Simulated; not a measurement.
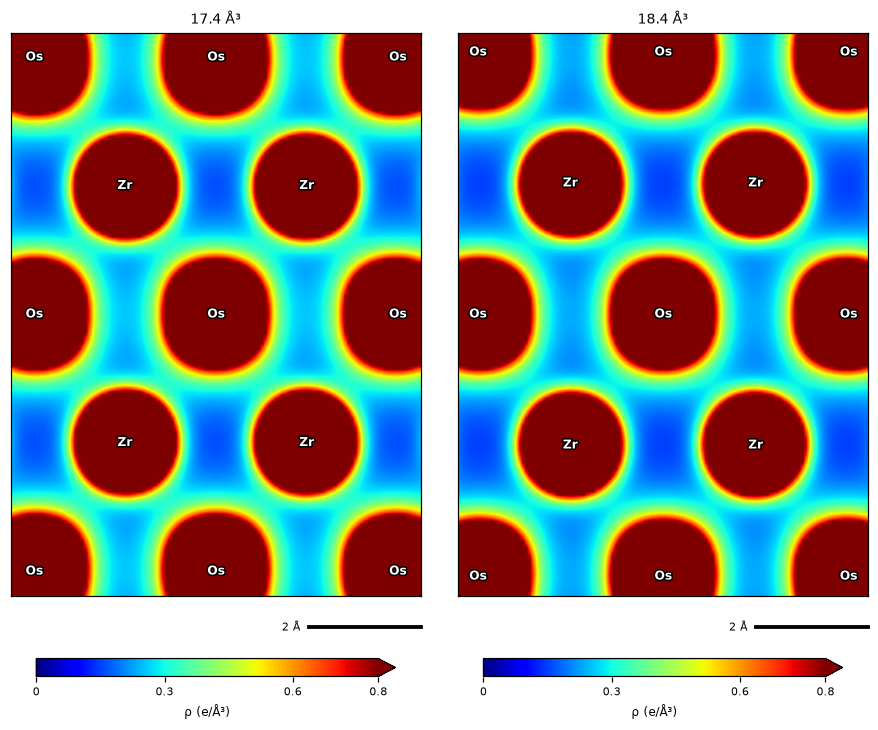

ZrOs. The valence electron density of cells scaled evenly to different volumes (given per atom above each panel), on the (011̄) plane of each (indices in the axes of the cell below), at one length scale and on one colour scale.

All numbers below come from Kohn-Sham DFT of a periodic cell, PBE, built-in PAW.

In a PAW calculation such maps are meaningful between the atoms, not at the nuclei.

The largest cell:

```
CELL_PARAMETERS angstrom
3.32700 0.00000 0.00000
0.00000 3.32700 0.00000
0.00000 0.00000 3.32700
ATOMIC_POSITIONS crystal
Os 0.00000 0.00000 0.00000
Zr 0.50000 0.50000 0.50000
```

| volume (Å³/atom) | Zr–Os contact in the plane (Å) | ρ at its midpoint (e/Å³) | pressure (GPa) | 
| --- | --- | --- | --- |
| 17.37 | 2.826 | 0.333 | 3.6 | 
| 18.07 | 2.863 | ? | ? | 
| 18.41 | 2.881 | 0.307 | −8.0 | 

### What values belong in the row with question marks?

Over the known rows ln ρ falls by 1.48 per Å of Zr–Os distance (the line through the two), which gives 0.315 e/Å³ at 2.863 Å; the calculation gives 0.315 e/Å³. For the pressure, a straight line in volume between the neighbouring rows gives −4.2 GPa; the calculation gives −4.5.

Run times: 3 timed runs behind this (PBE single point; inputs of 2 atoms) took 0.99 to 1.1 s of wall time each, on 2 threads of Arm Neoverse V1. Launch command: `dft run input.yaml --threads 2 --pin off --max-ram 5120MiB --backend cpu --events-out ev --progress --plain --runs-dir out`. The hosts were shared with other jobs. The program was a development build.
